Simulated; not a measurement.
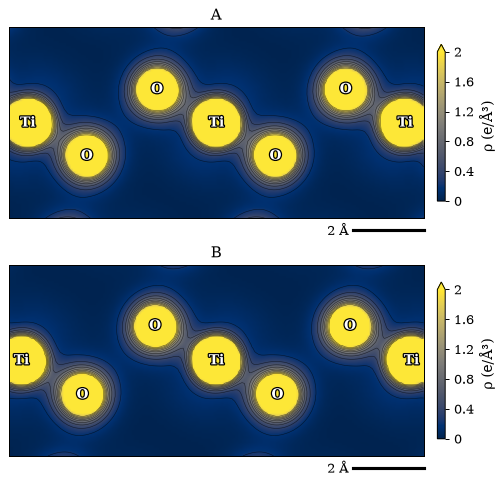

TiO$_{2}$. The valence charge density (pseudo) of two cells that differ in size, on the (11̄0) plane of each (indices in the axes of the calculation cell), at one length scale and on one colour scale; one has 10.9 and the other 12.0 Å³ an atom.

All numbers below come from an electronic-structure code, DFT, LDA, PAW with the program's default frozen-core files, scalar-relativistic.

Core electrons are frozen (PAW), and the valence fields are smoothed inside the atomic spheres.

The larger cell:

```cif
data_structure
_symmetry_space_group_name_H-M 'P 1'
_symmetry_Int_Tables_number 1
_cell_length_a 5.5653
_cell_length_b 5.5653
_cell_length_c 5.5653
_cell_angle_alpha 139.426
_cell_angle_beta 139.426
_cell_angle_gamma 58.726
_cell_volume 72.24
loop_
_atom_site_label
_atom_site_type_symbol
_atom_site_fract_x
_atom_site_fract_y
_atom_site_fract_z
_atom_site_occupancy
Ti1 Ti 0.00000 0.00000 0.00000 1
Ti2 Ti 0.75000 0.25000 0.50000 1
O1 O 0.20660 0.20660 0.00000 1
O2 O 0.95660 0.45660 0.50000 1
O3 O 0.54340 0.04340 0.50000 1
O4 O 0.79340 0.79340 0.00000 1
```

The smaller cell: a = 5.384 Å, b = 5.384 Å, c = 5.384 Å, α = 139.43°, β = 139.43°, γ = 58.73°.

### Which is the denser cell? Describe the effect of the change.

Panel A is the smaller cell, by 9 % in volume. From the larger cell to the smaller, Ti–O goes from 2.00 to 1.94 Å, and the density at its midpoint from 0.65 to 0.75 e/Å³; the pressure goes from −17 to 3.4 GPa.

Cost: of two timed runs behind this (inputs of 6 atoms), the shorter took 20 s of wall time and the longer 22 s, on 2 threads of Arm Neoverse V1. Launch command: `dft run input.yaml --threads 2 --pin off --max-ram 8192MiB --backend cpu --events-out ev --progress --plain --runs-dir out`. The hosts were shared with other jobs. The program was a development build.
